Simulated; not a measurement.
# Single-point calculation of FeCo3 (part 2 of 2)

FeCo3 (Pm-3m, 8 atoms in the cell); DFT PBEsol, scalar-relativistic, plane waves, PAW, spin-polarised; cutoff 420 eV, 12×12×6 k-mesh, Gaussian smearing of 0.1 eV, collinear spins. The structure derives from a Materials Project entry. It belongs to a series of runs on one base structure; here: antiferromagnetic, doubled cell, propagation vector (0, 0, 1/2).

Geometry of the input (Å; fractional positions):
```
3.5357  0.0000  0.0000
0.0000  3.5357  0.0000
0.0000  0.0000  7.0714
Fe 0.0000  0.0000  0.0000
Co 0.5000  0.5000  0.0000
Co 0.5000  0.0000  0.2500
Co 0.0000  0.5000  0.2500
Fe 0.0000  0.0000  0.5000
Co 0.5000  0.5000  0.5000
Co 0.5000  0.0000  0.7500
Co 0.0000  0.5000  0.7500
```

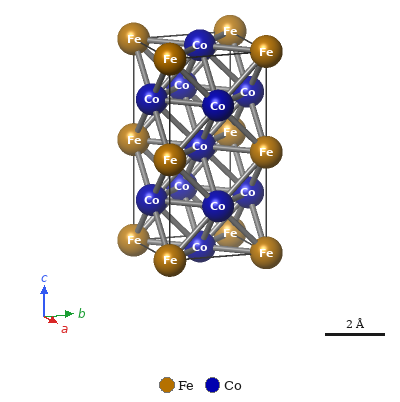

Fig. 1: The structure (ball-and-stick view of the cell of the calculation, seen slightly off an axis). An atom can appear more than once, as a periodic image.

Output, continued:
```
--- Forces (eV/Å), atoms counted from 1 ---
  atom   1  Fe     0.00000000     0.00000000     0.32491296
  atom   2  Co     0.00000000     0.00000000     0.02070935
  atom   3  Co     0.00000000     0.00000000    -0.17280950
  atom   4  Co    -0.00000000     0.00000000    -0.17280950
  atom   5  Fe     0.00000000     0.00000000     0.32491296
  atom   6  Co    -0.00000000     0.00000000     0.02070935
  atom   7  Co     0.00000000     0.00000000    -0.17280950
  atom   8  Co    -0.00000000     0.00000000    -0.17280950
  max |Σ_I F_I| component: 6.60e-6 eV/Å
--- Stress (GPa, compression-positive) ---
      -16.646714       0.000000      -0.000000
        0.000000     -16.646714       0.000000
       -0.000000       0.000000     -13.837429
  P = ⅓ Tr σ = -15.7103 GPa (-157.103 kbar)
--- Band table (eV; the first three rows and the last of 224) ---
  k-point 0 ↑: bands = ["-76.9273", "-76.8482", "-76.8155", "-75.7371", "-75.7001", "-75.6355", "-69.9027", "-67.1596", "-40.3642", "-40.3642", "-40.3429", "-40.2917", "-40.2917", "-40.2233", "-40.2169", "-40.1624", "-40.1624", "-39.2237", "-39.2237", "-39.2050", "-39.1482", "-39.0805", "-39.0805", "-39.0541", "-39.0412", "-39.0412", "-36.0726", "-36.0633", "-36.0633", "-33.3903", "-33.3903", "-33.3802", "9.4521", "12.2940", "12.3475", "13.4643", "13.6201", "13.8263", "14.2230", "14.2648", "14.2648", "14.9099", "14.9122", "15.2569", "15.6335", "15.6335", "15.6609", "15.9036", "15.9036", "16.3036", "16.3036", "16.6993", "16.8225", "17.1068", "17.2450", "17.3430", "17.3430", "17.4490", "17.5322", "17.7499", "17.8539", "17.8539", "18.2233", "18.2566", "18.4091", "18.7388", "18.9091", "18.9948", "18.9948", "19.3876", "19.3998", "19.4483", "19.4483", "19.5680", "20.0079", "20.8698", "20.8700", "20.8700", "26.5678", "26.5678", "26.6035", "26.6035", "28.2262", "28.3569", "28.4954", "28.8460", "29.0263", "29.8418", "30.3893", "32.8857", "32.8877", "32.8877", "33.3174", "33.3174", "33.3224", "37.5895"]
  k-point 1 ↑: bands = ["-76.9273", "-76.8482", "-76.8155", "-75.7372", "-75.7002", "-75.6355", "-69.9027", "-67.1596", "-40.3641", "-40.3641", "-40.3429", "-40.2917", "-40.2917", "-40.2233", "-40.2169", "-40.1625", "-40.1625", "-39.2237", "-39.2237", "-39.2050", "-39.1482", "-39.0805", "-39.0805", "-39.0541", "-39.0413", "-39.0413", "-36.0726", "-36.0633", "-36.0633", "-33.3903", "-33.3903", "-33.3802", "9.5439", "11.5679", "12.9738", "13.4946", "13.6753", "13.8588", "14.2392", "14.2840", "14.2840", "14.8335", "14.8435", "15.1620", "15.3935", "15.3935", "15.7625", "16.1892", "16.1892", "16.3482", "16.3482", "16.7775", "16.7994", "17.1977", "17.2445", "17.2646", "17.2646", "17.5117", "17.5996", "17.7482", "17.9491", "17.9491", "18.2061", "18.2565", "18.4091", "18.7267", "18.7267", "18.7345", "18.8894", "19.3516", "19.3516", "19.3805", "19.3876", "19.5653", "20.0079", "20.4748", "21.2840", "21.2840", "25.3785", "25.3785", "27.8344", "27.8344", "28.2232", "28.3837", "28.8236", "28.9569", "29.0145", "30.0526", "30.5544", "32.5944", "32.5944", "32.6256", "33.0564", "33.3077", "33.3077", "36.1796"]
  k-point 2 ↑: bands = ["-76.9273", "-76.8482", "-76.8155", "-75.7372", "-75.7001", "-75.6355", "-69.9027", "-67.1596", "-40.3641", "-40.3641", "-40.3429", "-40.2918", "-40.2918", "-40.2234", "-40.2169", "-40.1625", "-40.1625", "-39.2237", "-39.2237", "-39.2049", "-39.1482", "-39.0805", "-39.0805", "-39.0542", "-39.0413", "-39.0413", "-36.0726", "-36.0633", "-36.0633", "-33.3903", "-33.3903", "-33.3802", "9.8159", "10.8593", "13.3283", "13.5630", "13.8383", "13.9399", "14.2760", "14.3293", "14.3293", "14.6612", "14.7075", "15.0227", "15.1544", "15.1544", "15.9173", "16.3058", "16.3058", "16.7261", "16.7261", "16.7469", "16.9439", "17.1470", "17.1470", "17.2448", "17.5108", "17.6629", "17.7267", "17.7550", "18.0438", "18.0438", "18.1839", "18.2397", "18.2397", "18.2565", "18.4091", "18.7160", "18.8522", "19.2429", "19.2429", "19.2707", "19.3876", "19.5600", "19.6431", "20.0078", "22.1289", "22.1289", "24.2253", "24.2253", "28.2172", "28.3740", "28.7971", "28.8628", "29.1107", "29.1107", "30.3803", "30.5573", "31.0073", "31.6121", "31.6121", "31.9972", "32.4165", "33.6964", "33.6964", "34.1810"]
  k-point 111 ↓: bands = ["-76.9250", "-76.8325", "-76.8325", "-75.7177", "-75.7177", "-75.6369", "-69.9025", "-67.1593", "-40.3964", "-40.3594", "-40.3594", "-40.3163", "-40.2671", "-40.2189", "-40.2189", "-40.1680", "-40.1351", "-39.2594", "-39.2337", "-39.1841", "-39.1841", "-39.0537", "-39.0526", "-39.0491", "-39.0491", "-39.0440", "-36.0710", "-36.0657", "-36.0657", "-33.3938", "-33.3938", "-33.3788", "13.5870", "13.6427", "13.6427", "13.8568", "14.1224", "14.1353", "14.1353", "14.2250", "15.3454", "15.7902", "15.8360", "15.8360", "15.9309", "16.2155", "16.2155", "16.2812", "16.3544", "16.3544", "16.3694", "16.4432", "16.6453", "16.6453", "16.6942", "16.8337", "16.9609", "16.9609", "17.0025", "17.0410", "17.0848", "17.0848", "17.1097", "17.2240", "18.0850", "18.0850", "18.0943", "18.2194", "18.8160", "19.2168", "19.2168", "19.3183", "19.4024", "19.4144", "19.4750", "19.4750", "20.2154", "20.2154", "20.7207", "20.7516", "26.4121", "26.4354", "26.4354", "26.6956", "26.8009", "26.8751", "26.8751", "27.0920", "36.4182", "36.4182", "36.4833", "36.5271", "36.5271", "36.5876", "36.7355", "36.8870"]
--- Löwdin populations: 8 sites ---
  site symbol       q [e]    m [muB]
     0     Fe     15.7378     2.4697
     1     Co     16.7902     1.1073
     2     Co     16.7967     0.9653
     3     Co     16.7967     0.9653
     4     Fe     15.7378    -2.4697
     5     Co     16.7902    -1.1073
     6     Co     16.7967    -0.9653
     7     Co     16.7967    -0.9653
  spilling = 0.013111 (of n_electrons = 134.000000)
```

File populations.tsv:
```
# site	symbol	l	j	q_up	q_dn
# orbitals = lowdin
# n_electrons = 134.000000
# spilling = 0.013111
0	Fe	0_3S	-	0.993361	0.993633
0	Fe	0_4S	-	0.488796	0.460648
0	Fe	1_3P	-	2.998506	2.998410
0	Fe	2_3D	-	4.623080	2.181394
1	Co	0_3S	-	0.993822	0.993775
1	Co	0_4S	-	0.475686	0.468745
1	Co	1_3P	-	2.998738	2.998543
1	Co	2_3D	-	4.480486	3.380417
2	Co	0_3S	-	0.993767	0.993839
2	Co	0_4S	-	0.477610	0.468472
2	Co	1_3P	-	2.998696	2.998633
2	Co	2_3D	-	4.410964	3.454766
3	Co	0_3S	-	0.993767	0.993839
3	Co	0_4S	-	0.477610	0.468472
3	Co	1_3P	-	2.998696	2.998633
3	Co	2_3D	-	4.410964	3.454766
4	Fe	0_3S	-	0.993633	0.993361
4	Fe	0_4S	-	0.460648	0.488796
4	Fe	1_3P	-	2.998410	2.998506
4	Fe	2_3D	-	2.181394	4.623080
5	Co	0_3S	-	0.993775	0.993822
5	Co	0_4S	-	0.468745	0.475686
5	Co	1_3P	-	2.998543	2.998738
5	Co	2_3D	-	3.380417	4.480486
6	Co	0_3S	-	0.993839	0.993767
6	Co	0_4S	-	0.468472	0.477610
6	Co	1_3P	-	2.998633	2.998696
6	Co	2_3D	-	3.454766	4.410964
7	Co	0_3S	-	0.993839	0.993767
7	Co	0_4S	-	0.468472	0.477610
7	Co	1_3P	-	2.998633	2.998696
7	Co	2_3D	-	3.454766	4.410964
```

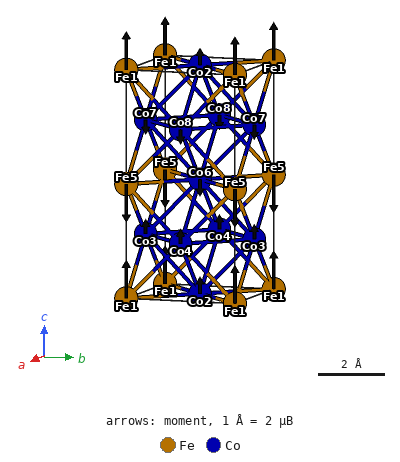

Fig. 2: Magnetic moments of the sites as black arrows (ball-and-stick view of the cell of the calculation, seen slightly off an axis; atoms are numbered from 1 in the order of the input); small moments hardly show. The run is collinear, so the axis drawn is arbitrary. Site moments: Fe1 (2.40 μB); Fe5 (−2.40 μB); Co6 (−1.08 μB); Co2 (1.08 μB); Co8 (−0.95 μB); Co3, Co4 (0.95 μB); Co7 (−0.95 μB). They are counted near the atoms and needn't add up to the moment of the cell.

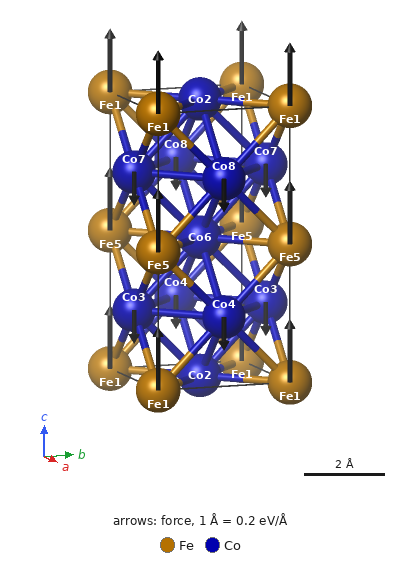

Fig. 3: Forces on the atoms as black arrows (ball-and-stick view of the cell of the calculation, seen slightly off an axis; atoms are numbered from 1 in the order of the input); the smallest are left out. The largest act on Fe1, Fe5 (0.32 eV/Å); Co3, Co4, Co7, Co8 (0.17 eV/Å). The geometry is not a stationary point of this energy.

Key numbers:

```tsv
quantity	value
outcome	converged
space group (tolerance 0.01 Å)	Pm-3m (221)
electrons treated	134
free energy	−39454.6124 eV
Fermi energy	18.375 eV
gap on the k-point mesh	none (metallic)
net moment of the cell	0.00 μB
integrated absolute moment	11.18 μB
pressure	−15.71 GPa
largest force (length of the vector)	0.325 eV/Å
wall time	4.1 min
peak memory	1.2 GiB
```

Remarks:

The cell is under a tension of 15.7 GPa at this level, so it is not at its volume of zero pressure.

Hardware used: one thread of Arm Neoverse V1. The host was shared, and the program was a development build.
